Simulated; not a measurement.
# Calculations on BP

Part 1: Vibrations

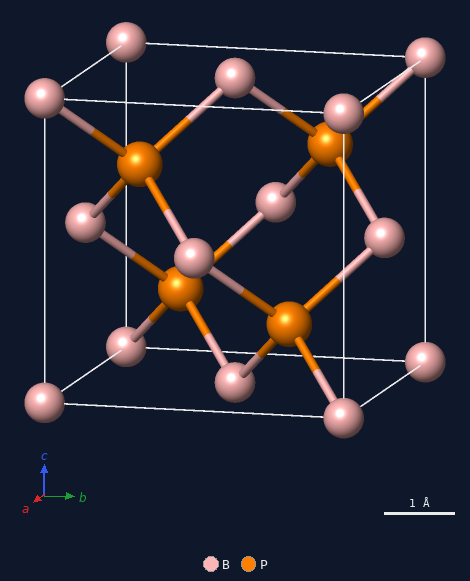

Lattice vibrations of a crystal of BP, space group F-43m (No. 216), at the zone centre. A ball-and-stick model of the conventional cell (4 times the calculation's cell), seen slightly off an axis. Lengths and directions refer to the drawn axes.

These are results of DFT LDA, scalar-relativistic, plane waves, PAW, not measurements. Settings: plane-wave cutoff 420 eV; k-point mesh 10 × 10 × 10; occupations fixed; no spin polarisation.

Frequencies are those without the non-analytic (LO–TO) term.

Question: List the optical modes.

Answer: The calculation's cell holds 2 atoms, so there are 3 optical modes, in 1 level. The optical modes span T₂. No level is unstable.

```
level  symmetry  frequency (cm⁻¹)                    activity
    1        T₂               821  infrared- and Raman-active
```

The modes drawn as arrows (one member of each degenerate set):

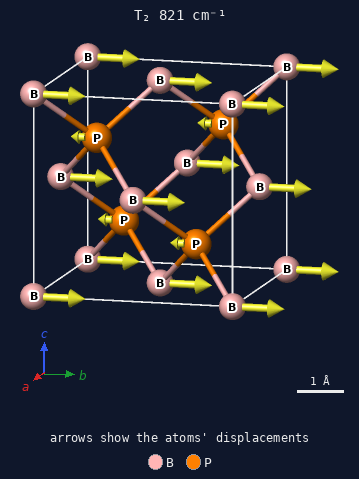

Part 2: Vibrations

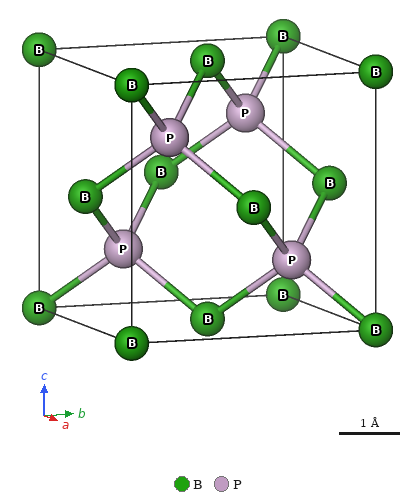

Normal modes of a crystal of BP relaxed at 11 GPa, space group F-43m (No. 216), at the zone centre. A ball-and-stick model of the conventional cell (4 times the calculation's cell), seen slightly off an axis. Lengths and directions refer to the drawn axes.

These are results of DFT LDA, scalar-relativistic, plane waves, PAW, not measurements. (plane-wave cutoff 420 eV; k-point mesh 10 × 10 × 10; occupations fixed; target pressure 11 GPa; no spin polarisation)

Frequencies are those without the non-analytic (LO–TO) term.

List the optical modes.

The calculation's cell holds 2 atoms, so there are 3 optical modes, in 1 level. The optical modes span T₂. No level is unstable.

| level | symmetry | frequency (cm⁻¹) | activity |
| --- | --- | --- | --- |
| 1 | T₂ | 868 | infrared- and Raman-active |

The modes drawn as arrows (one member of each degenerate set):

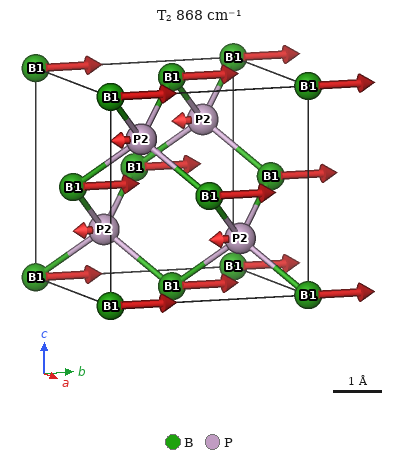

Part 3: One mode

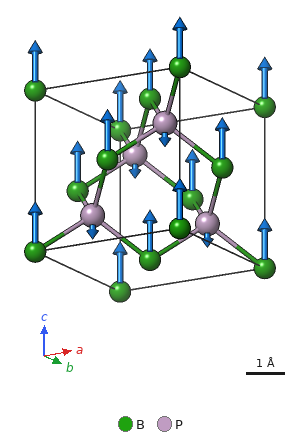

One vibrational mode of solid BP relaxed at 5 GPa at the zone centre. Displacements are drawn as blue arrows; their common scale and sign are arbitrary. A ball-and-stick model of the conventional cell (4 times the calculation's cell), seen from a free direction. Lengths and directions refer to the drawn axes.

These are results of DFT LDA, scalar-relativistic, plane waves, PAW, not measurements. (plane-wave cutoff 420 eV; k-point mesh 10 × 10 × 10; occupations fixed; target pressure 5 GPa; no spin polarisation)

Frequencies are those without the non-analytic (LO–TO) term.

**Describe the mode and give its frequency.**

This is the T₂ mode (triply degenerate; one member of the set is drawn) at 843 cm⁻¹, the only optical level, infrared- and Raman-active by symmetry. The B sublattice moves against the P sublattice, along c; the kinetic energy is shared as B 74 %, P 26 %. Its infrared intensity is 4.6 (D/Å)²/amu for the set. The value is the transverse one; the longitudinal partner lies at 853 cm⁻¹.

Part 4: One mode

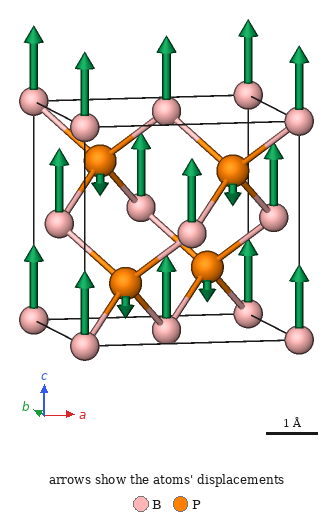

One vibrational mode of solid BP relaxed at 15 GPa at the zone centre. Displacements are drawn as green arrows; their common scale and sign are arbitrary. The picture is a ball-and-stick view of the conventional cell (4 times the calculation's cell), seen slightly off an axis. Lengths and directions refer to the drawn axes.

The calculation used an electronic-structure code, DFT PBEsol, scalar-relativistic, plane waves, PAW.

Input file:
```yaml
crystal:
  lattice:
    - [0.0, 2.2030697047, 2.2030697047]
    - [2.2030697047, 0.0, 2.2030697047]
    - [2.2030697047, 2.2030697047, 0.0]
  atoms:
    - { symbol: B, position: [0.0, 0.0, 0.0] }
    - { symbol: P, position: [0.75, 0.75, 0.75] }
basis:
  ecutwfc: 420
kpoints:
  mp_grid: { grid: [10, 10, 10] }
hamiltonian:
  xc: pbesol
scf:
  occupations: { method: fixed }
output:
  eigenvalues: true
phonons:
  method: dfpt
  dielectric: true
  rigid_motions: translations
  eigenvectors: true
```

Launched with:
```bash
dft run input.yaml --threads 1 --pin off --max-ram 3072MiB --backend cpu --events-out ev --progress --plain --runs-dir out
```

Frequencies are those without the non-analytic (LO–TO) term.

Question: What mode is this, and where does it lie in the spectrum?

Answer: This is the T₂ mode (triply degenerate; one member of the set is drawn) at 876 cm⁻¹, the only optical level, infrared- and Raman-active by symmetry. The B sublattice moves against the P sublattice, along c; the kinetic energy is shared as B 74 %, P 26 %. Its infrared intensity is 5.8 (D/Å)²/amu for the set. The value is the transverse one; the longitudinal partner lies at 887 cm⁻¹.

Part 5: Softest mode

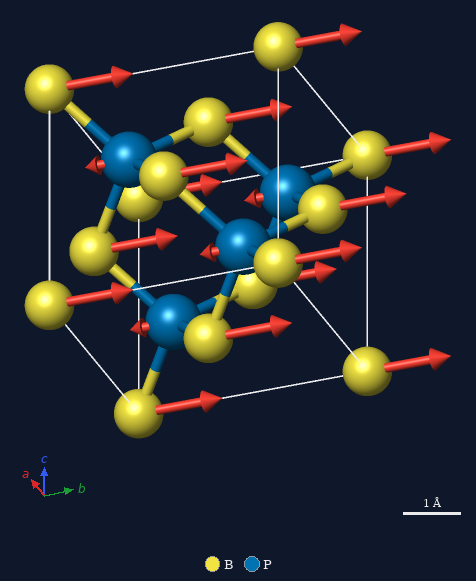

The lowest optical mode of a crystal of BP relaxed at 22 GPa, space group F-43m (No. 216), at the zone centre. The red arrows give the relative displacements of the atoms. The picture is a ball-and-stick view of the conventional cell (4 times the calculation's cell), seen from a free direction. Lengths and directions refer to the drawn axes.

All numbers below come from DFT LDA, scalar-relativistic, plane waves, PAW. Set-up: plane-wave cutoff 420 eV; k-point mesh 12 × 12 × 12; occupations fixed; target pressure 22 GPa; no spin polarisation.

Frequencies are those without the non-analytic (LO–TO) term.

Is this crystal at a minimum with respect to the drawn distortion?

Answer. Yes: this softest mode has a real frequency, and so have all others here. That speaks for this wave vector alone: the rest of the zone isn't judged here. This is the T₂ mode (triply degenerate; one member of the set is drawn) at 910 cm⁻¹, the only optical level, infrared- and Raman-active by symmetry. The B sublattice moves against the P sublattice, along b; the kinetic energy is shared as B 74 %, P 26 %. Its infrared intensity is 8.3 (D/Å)²/amu for the set. The value is the transverse one; the longitudinal partner lies at 927 cm⁻¹.

Part 6: Softest mode

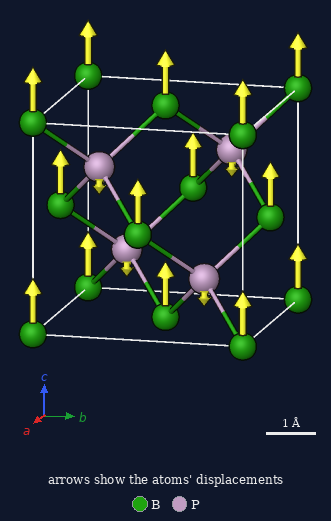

The lowest optical mode of solid BP at 0.98 times its rest volume, space group F-43m (No. 216), at the zone centre. The yellow arrows are the displacements of the atoms (eigenvector over the root of the mass), of arbitrary overall length and sign. A ball-and-stick model of the conventional cell (4 times the calculation's cell), seen slightly off an axis. Lengths and directions refer to the drawn axes.

The calculation used an electronic-structure code, DFT LDA, scalar-relativistic, plane waves, PAW.

Input file:
```yaml
crystal:
  lattice:
    - [0.0, 2.2301628116, 2.2301628116]
    - [2.2301628116, 0.0, 2.2301628116]
    - [2.2301628116, 2.2301628116, 0.0]
  atoms:
    - { symbol: B, position: [0.0, 0.0, 0.0] }
    - { symbol: P, position: [0.75, 0.75, 0.75] }
basis:
  ecutwfc: 420
kpoints:
  mp_grid: { grid: [10, 10, 10] }
hamiltonian:
  xc: lda
scf:
  occupations: { method: fixed }
output:
  eigenvalues: true
phonons:
  method: dfpt
  dielectric: true
  rigid_motions: translations
  eigenvectors: true
```

Run as
```bash
dft run input.yaml --threads 1 --pin off --max-ram 3072MiB --backend cpu --events-out ev --progress --plain --runs-dir out
```

Frequencies are those without the non-analytic (LO–TO) term.

Question: Is this crystal at a minimum with respect to the drawn distortion?

Answer: Yes: this softest mode has a real frequency, and so have all others here. That speaks for this wave vector alone: the rest of the zone isn't judged here. This is the T₂ mode (triply degenerate; one member of the set is drawn) at 838 cm⁻¹, the only optical level, infrared- and Raman-active by symmetry. The B sublattice moves against the P sublattice, along c; the kinetic energy is shared as B 74 %, P 26 %. Its infrared intensity is 4.3 (D/Å)²/amu for the set. The value is the transverse one; the longitudinal partner lies at 847 cm⁻¹.

Wall time of the runs: LDA phonon run (5 runs), 16 to 29 s each on one thread of Intel Xeon Platinum 8488C (Sapphire Rapids); PBEsol phonon run, 18 s on one thread of AMD EPYC 7R43 (Zen 3). Each time covers all that its run computed. The hosts were shared, so the times are rough. The program was a development build.
